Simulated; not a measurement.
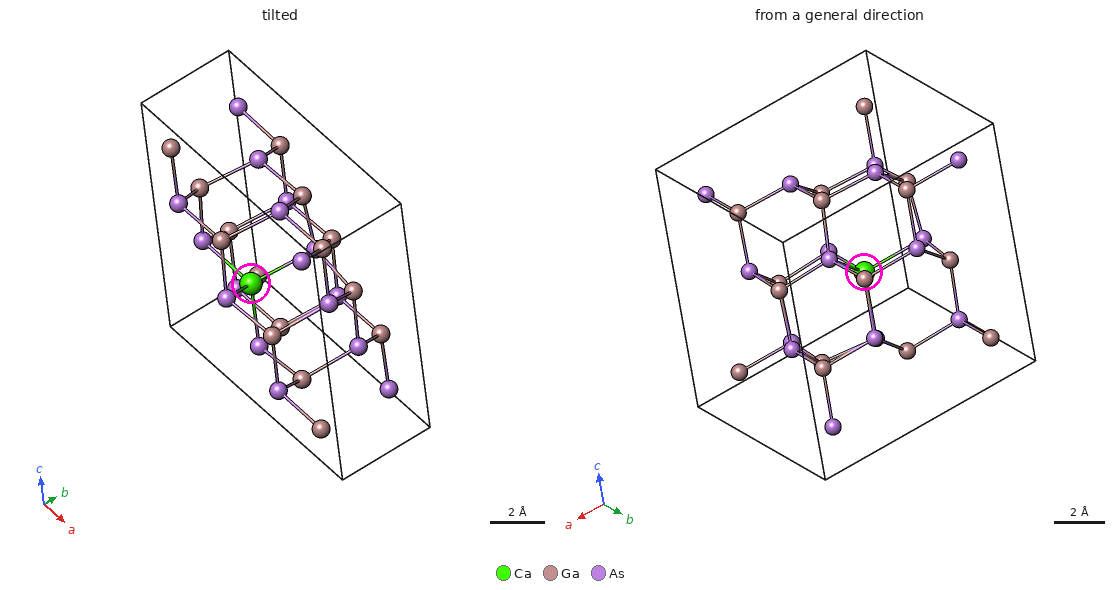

Crystal structure, ball-and-stick style, seen slightly off an axis and from a general direction. Lines trace the edges of the supercell. The host is GaAs, in a cell of 32 sites, and the cell is neutral. A ring marks the defect's site.

**Where does the cell differ from the host, and how?**

Calcium on a gallium site (a substitutional impurity). It is bonded to four As in a tetrahedral arrangement at about 2.7 Å.

All computed values are from DFT PBEsol, scalar-relativistic, plane waves, PAW. Settings: cutoff 420 eV, a 2×2×2 sampling of the Brillouin zone, Gaussian smearing of 0.02 eV, collinear spins.

**Does the defect carry a magnetic moment?**

Yes, a net moment of 1.0 μB per cell in this solution.

The atoms were relaxed in the host's cell with DFT PBEsol, scalar-relativistic, plane waves, PAW.

Time and hardware: the PBEsol relaxation behind this (32 atoms in its input) took 1.9 min of wall time on 8 threads of Arm Neoverse V1, with a peak memory of 3.8 GiB. The machine was shared, so the time is rough. The program was a development build.
